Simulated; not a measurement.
Start from this file.

```
Cs O
1.0
     4.25187    0.00000    0.00000
    -2.12593    3.68222    0.00000
     0.00000    0.00000   22.59216
Cs O
6 3
Direct
  0.33333 0.66667 0.93294
  0.00000 0.00000 0.73372
  0.00000 0.00000 0.26628
  0.66667 0.33333 0.06706
  0.66667 0.33333 0.59961
  0.33333 0.66667 0.40039
  0.00000 0.00000 0.00000
  0.66667 0.33333 0.33333
  0.33333 0.66667 0.66667
```

> What would you see if this were drawn?

The structure is one of Cs2O. The lattice is rhombohedral (trigonal R) and the space group R-3m (No. 166). In the cell are 6 Cs, 3 O, which makes 3 formula units. The Cs atoms are each bonded to three O in a trigonal pyramidal arrangement at 2.88 Å. O is coordinated by six Cs in a distorted octahedral arrangement at 2.88 Å. The contacts within bonding distance build Cs2O layers parallel to (001).

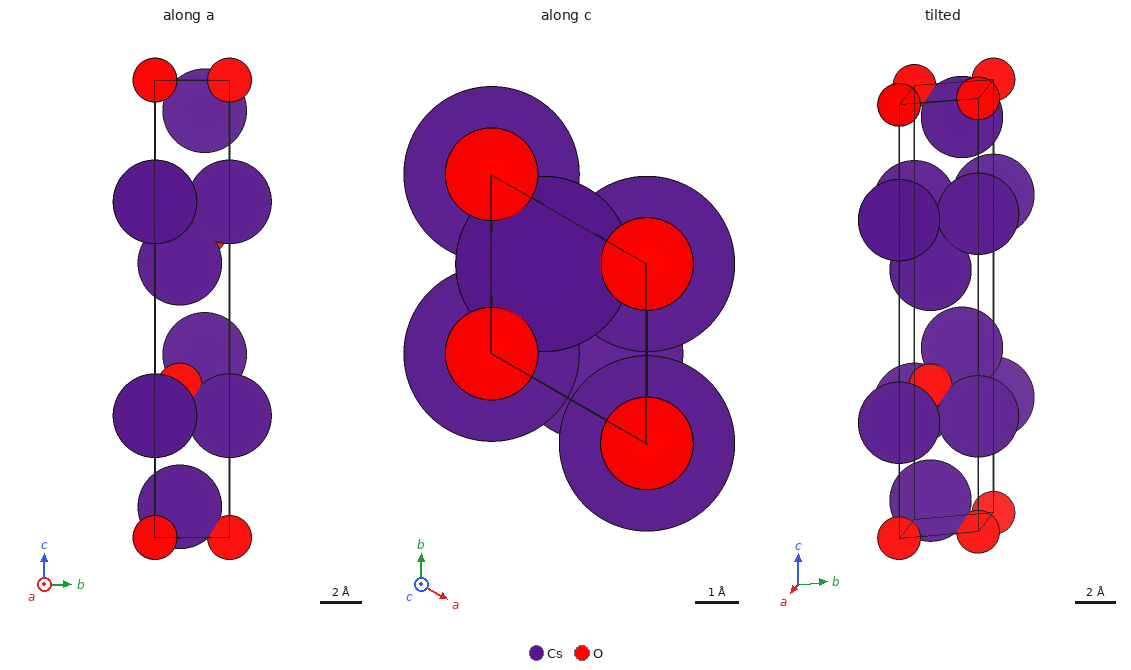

Space-filling drawing of the structure, looking along the a axis, along the c axis and slightly off an axis. One conventional unit cell is framed, with atoms on its boundary repeated. Colours: caesium purple, oxygen red.

The model was built from a structure based on an entry of the Crystallography Open Database. What is shown is the relaxed result from DFT PBE, scalar-relativistic, plane waves, PAW.

Timing: a run of the PBE cell relaxation behind this (3 atoms in its input) took 4.1 min (wall time) on one thread of Intel Xeon Platinum 8488C (Sapphire Rapids). Command: `dft run input.yaml --threads 1 --pin off --max-ram 2560MiB --backend cpu --events-out ev --progress --plain --runs-dir out`. The host was shared, so the time is rough. The program was a development build.
